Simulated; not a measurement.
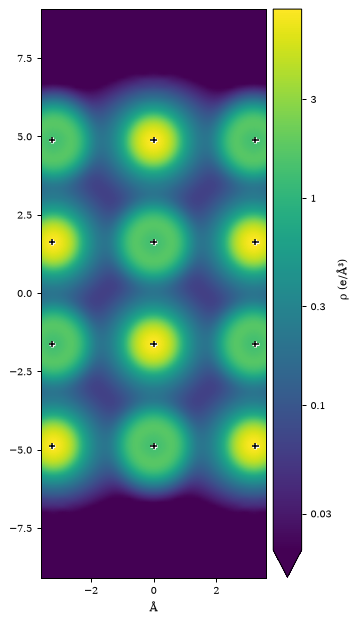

The valence charge density (pseudo) on a plane through atoms (crosses mark nuclei in the plane).

Method: DFT LDA, scalar-relativistic, plane waves, PAW.

Candidates:
A. LaBi (slab), a = 4.60 Å, b = 4.60 Å, c = 24.76 Å, α = 90.00°, β = 90.00°, γ = 90.00°. Not relaxed (largest force component 0.4 eV/Å).
B. KCl, a = 6.08 Å, b = 6.08 Å, c = 6.08 Å, α = 90.00°, β = 90.00°, γ = 90.00°. Space group Fm-3m.
C. Ca (slab), a = 3.78 Å, b = 3.78 Å, c = 25.68 Å, α = 90.00°, β = 90.00°, γ = 90.00°. 

### Which system is this?

Candidate A: LaBi on the (110) plane of the calculation cell, a cut from vacuum to vacuum, which holds La and Bi. La–Bi (3.25 Å): ρ at the midpoint is about 0.21 e/Å³.

Timing: 3 timed runs behind this (inputs of 2 to 8 atoms) took 2.5 to 61 s of wall time each, on 1 to 2 threads of AMD EPYC 7B13 (Zen 3) or Intel Xeon Platinum 8259CL (Skylake/Cascade Lake). The hosts were shared, and the program was a development build.
